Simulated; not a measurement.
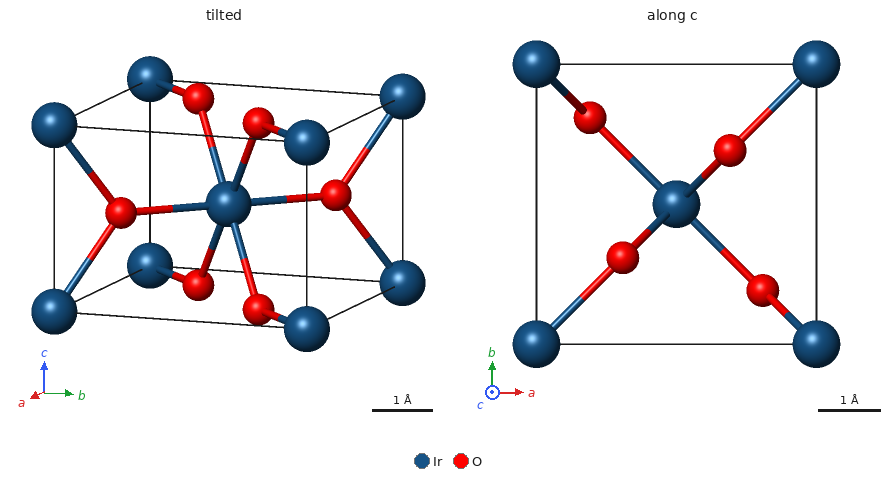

The figure gives a ball-and-stick picture of the atoms, viewed slightly off an axis and along the c axis. One conventional unit cell is framed, with atoms on its boundary repeated. Cell: a = 4.53 Å, b = 4.53 Å, c = 3.18 Å, α = 90.00°, β = 90.00°, γ = 90.00°.

It goes back to an entry, possibly a prediction, of the Crystallography Open Database. Earlier steps of the study may have refined or changed the cell and positions. A calculation with the program used it as input.

> Describe the crystal.

The material is IrO2. Its lattice is primitive tetragonal, its space group P4_2/mnm (No. 136). It adopts the structure known as rutile. With Z = 2, the cell contains 2 Ir, 4 O. Around each Ir lie six O in a distorted octahedral arrangement at about 2.0 Å. O is coordinated by three Ir at about 2.0 Å. The bonds build a three-dimensional framework.

Calculation details: DFT PBEsol, scalar-relativistic, plane waves, PAW; a kinetic-energy cutoff of 420 eV, k-point mesh 8×8×12, Gaussian smearing of 0.1 eV, no spin polarisation.

> What is the band gap, if any?

No gap: in this calculation bands cross the Fermi level.

> Give the Bader charge of each element.

Ir +1.73 e; O -0.86 e.

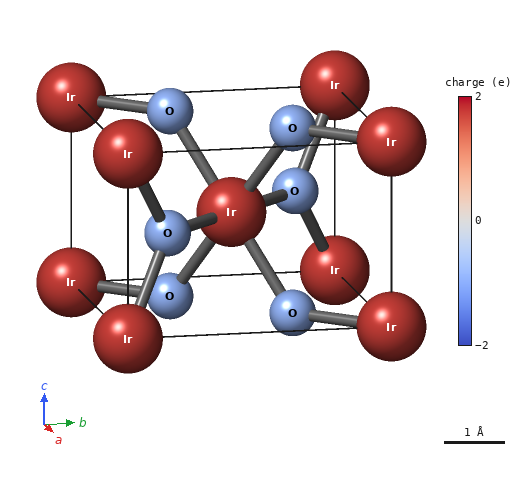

The atoms coloured by those charges. The run's cell of 6 atoms is drawn.

> Has the structure come to rest?

No. The largest force is 0.06 eV/Å, on O. The pressure is -9.3 GPa, so the cell would contract.

The PBEsol single point behind this (6 atoms in its input) needed 45 s (wall time) on 2 threads of Intel Xeon Platinum 8488C (Sapphire Rapids), with a peak memory of 0.74 GiB. Launch command: `dft run input.yaml --threads 2 --pin off --max-ram 5120MiB --backend cpu --events-out ev --progress --plain --runs-dir out`. The host was shared with other jobs. The program was a development build.
